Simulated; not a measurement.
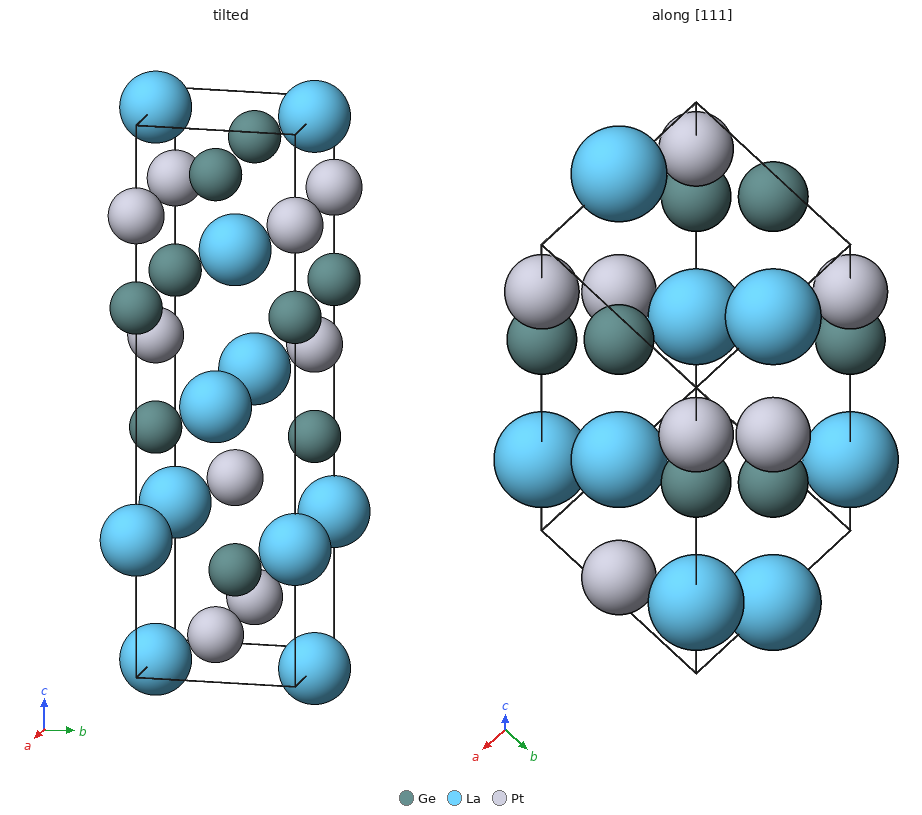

The structure above is drawn in spheres-only style and viewed slightly off an axis and along [111]. Lines trace the edges of the conventional unit cell.

Summary of the structure:

Chemical formula LaGePt. Space group: I4_1md (No. 109). Lattice: body-centred tetragonal. In the cell are 4 La, 4 Ge, 4 Pt, which makes 4 formula units. The coordination shell of Ge holds six La and three Pt. The coordination shell of La holds six Ge and six Pt. The neighbours of Pt are six La and three Ge.

Provenance: a structure listed in the Materials Project. It was relaxed at fixed volume with the program, DFT r2SCAN, scalar-relativistic, plane waves, PAW.

Run time: the r2SCAN fixed-volume relaxation behind this needed 3.1 min of wall time on 4 threads of AMD EPYC 7R43 (Zen 3). Shared host; development build.
